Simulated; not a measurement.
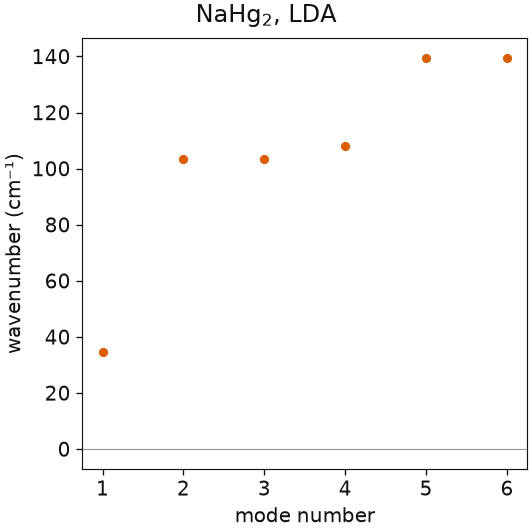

The plot gives the computed zone-centre optical phonon frequencies (the three acoustic modes are left out) for NaHg₂, space group P6/mmm (No. 191).

Structure:
```
CELL_PARAMETERS angstrom
4.95600 0.00000 0.00000
-2.47800 4.29202 0.00000
0.00000 0.00000 3.09236
ATOMIC_POSITIONS crystal
Na 0.00000 0.00000 0.00000
Hg 0.33333 0.66667 0.50000
Hg 0.66667 0.33333 0.50000
```

How it was computed, with an electronic-structure code: harmonic phonon frequencies at the zone centre with atoms at rest in the given cell, without the long-range term of polar modes, the three translations left out, imaginary frequencies are negative; plane waves with PAW datasets, Γ-centred k mesh. Level: LDA, no spin polarisation.

- wave cutoff: 420 eV
- k mesh: 12×12×14
- occupations: Fermi–Dirac
- smearing width: 0.15 eV
- pressure: 0 GPa
- phonon method: linear response

This calculation gives: highest mode 139.5 cm⁻¹ and lowest optical mode 34.5 cm⁻¹.

Now the cell is compressed by 2.0 % in volume, to 21.49 Å³/atom, with its shape relaxed. Predict the effect.

The highest mode rises from 139.5 to 145.9 cm⁻¹ (+4.6 %) and the lowest optical mode hardly changes (34.5 and 34.7 cm⁻¹). The shift of the highest mode amounts to a Grüneisen parameter of 2.22.

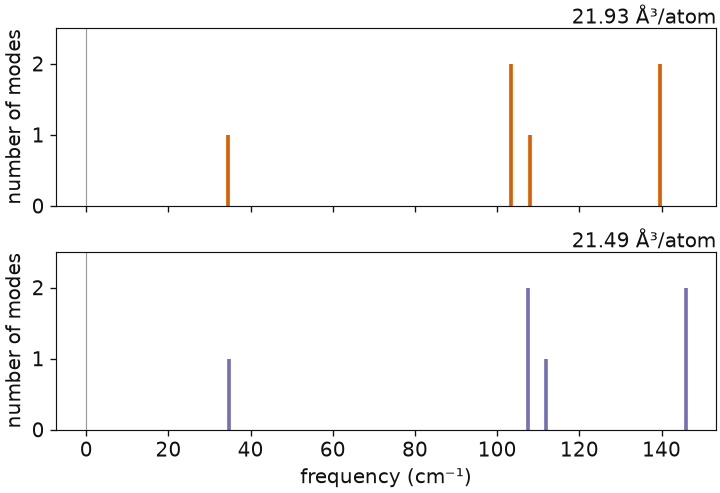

The two results together.

For both, limits of the calculation: metal sensitive to the k mesh.

Of two timed runs behind this (LDA phonon), the shorter took 4.4 min of wall time and the longer 5 min, on one thread of Arm Neoverse V1 or Arm Neoverse V2. Launch command: `dft run input.yaml --threads 1 --pin off --max-ram 3072MiB --backend cpu --events-out ev --progress --plain --runs-dir out`. The hosts were shared, so the times are rough. The program was a development build.
